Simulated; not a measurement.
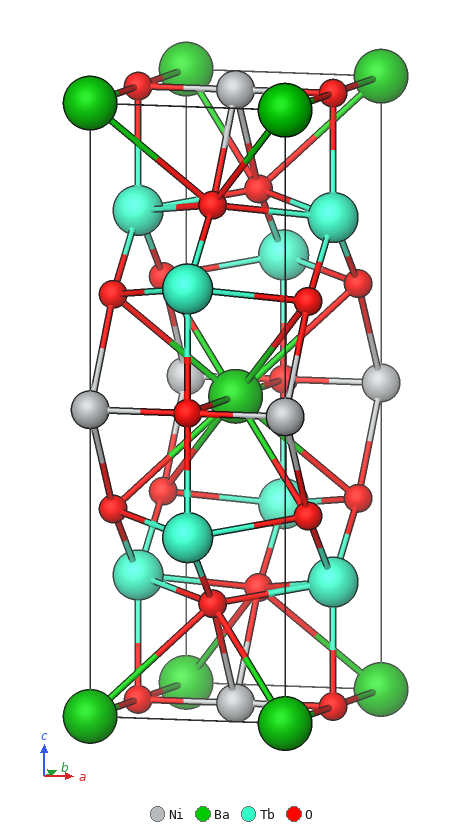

A ball-and-stick picture of a crystal structure, seen slightly off an axis. The parallelepiped is the conventional unit cell.

Edges and angles: a = 3.752 Å, b = 5.753 Å, c = 11.314 Å, α = 90.00°, β = 90.00°, γ = 90.00°.

The composition is BaTb₂NiO₅.

### State the lattice type.

Body-centred orthorhombic.

### Which of the 230 space groups is it?

Immm (No. 71), with Ni on 2c, Ba on 2a, Tb on 4j, O on 8l and O on 2d.

Shown is a structure as deposited in the Crystallography Open Database, scaled to 97.6 % of the listed volume, as it stood before any relaxation. A calculation with the program used it as input.

At this level of theory the cell isn't at rest (compressed, at 17 GPa), so its distances can differ from those at equilibrium, the more so the softer the solid.

Timing: the run behind this (9 atoms in its input) needed 87 s on 2 threads (processor not recorded). The program was a development build.
